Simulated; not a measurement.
```xyz
5
Lattice="3.6970 0.0000 0.0000 0.0000 3.6970 0.0000 0.0000 0.0000 3.6970" Properties=species:S:1:pos:R:3 pbc="T T T"
Ba    0.0000    0.0000    0.0000
V     1.8485    1.8485    1.8485
O     1.8485    0.0000    1.8485
O     0.0000    1.8485    1.8485
O     1.8485    1.8485    0.0000
```

Space group Pm-3m; a cell that goes back to a database of computed crystals (as listed there, or changed since), not necessarily the ambient phase; computed pressure about 53 GPa in this cell; the program warned that a starting moment wasn't kept; spin-polarised.

Method: DFT PBE, scalar-relativistic, plane waves, PAW.

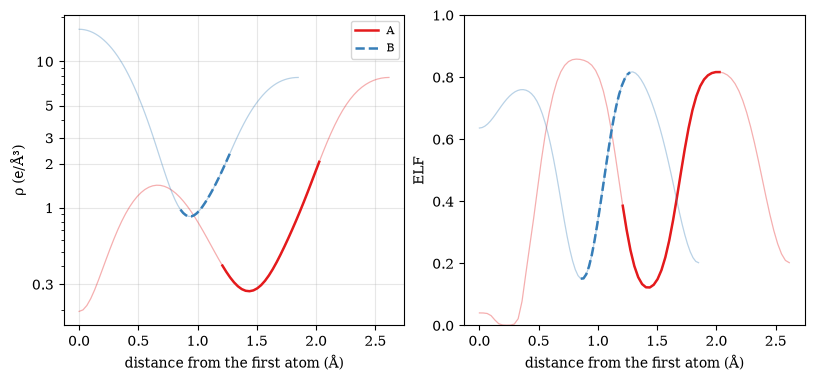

BaVO$_{3}$. Valence pseudo-density and ELF along straight lines between neighbouring atoms. Thin, pale parts lie inside the atomic spheres.

Core electrons are frozen (PAW), and the valence fields are smoothed inside the atomic spheres.

Which curve belongs to which contact (Ba–O and V–O)? The first atom named is at distance zero.

Curve A: Ba–O (2.61 Å): the density is about 0.31 e/Å³ at the midpoint, with its minimum of 0.27 e/Å³ about 1.4 Å from Ba; the ELF is about 0.20 at the midpoint: no localised pair shows between them. Curve B: V–O (1.85 Å): the density is about 0.87 e/Å³ at the midpoint; the ELF peaks at about 0.80 in the valence shell of O, 0.6 Å from its nucleus, and is about 0.20 at the midpoint: no localised pair shows between them.

The PBE single point behind this (5 atoms in its input) took 40 s of wall time on one thread of Arm Neoverse N1, with a peak memory of 0.41 GiB. Command: `dft run input.yaml --threads 1 --pin off --max-ram 2560MiB --backend cpu --events-out ev --progress --plain --runs-dir out`. The host was shared with other jobs. The program was a development build.
